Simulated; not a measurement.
The structure in question:

```xyz
6
Lattice="3.1541 0.0000 0.0000 -1.5770 2.7315 0.0000 0.0000 0.0000 12.1435" Properties=species:S:1:pos:R:3 pbc="T T T"
W     0.0000    1.8210    9.1076
W     1.5770    0.9105    3.0359
S     0.0000    1.8210    1.4611
S     1.5770    0.9105    7.5328
S     0.0000    1.8210    4.6107
S     1.5770    0.9105   10.6824
```

> Say what kind of structure these coordinates give.

The material is WS2. The symmetry is that of P6_3/mmc (No. 194), on a primitive hexagonal lattice. Prototype: 2H molybdenite (MoS₂) type. Content of the cell: 2 W, 4 S (Z = 2). The polyhedra are WS6 trigonal prisms; they share edges. W sits among six S in a trigonal prismatic arrangement at 2.41 Å. Each S has three W in a trigonal pyramidal arrangement at 2.41 Å. Not all metal-metal contacts are counted. The bonds build WS2 layers parallel to (001).

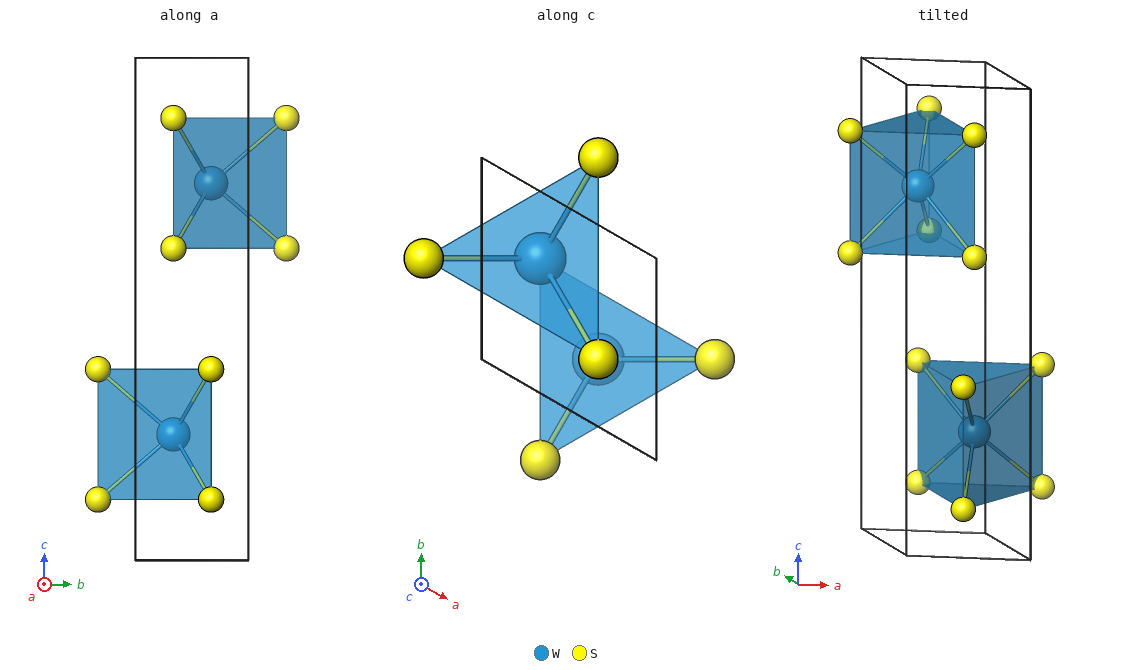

Drawn in the polyhedral manner and seen along the a axis, along the c axis and slightly off an axis. The wireframe shows the conventional unit cell. Some neighbours outside the box are added. Colours: tungsten blue, sulfur yellow.

Starting structure: a structure listed in the Materials Project. A relaxation with DFT, PBE-D3(BJ), plane waves, PAW gave the geometry drawn.

Time and hardware: the PBE-D3(BJ) relaxation behind this (6 atoms in its input) needed 2.2 min on 4 threads of Intel Xeon Platinum 8259CL (Skylake/Cascade Lake), with a peak memory of 0.71 GiB. Launch command: `dft run input.yaml --threads 4 --pin off --max-ram 5529MiB --backend cpu --events-out ev --progress --plain --runs-dir out`. The host was shared, and the program was a development build.
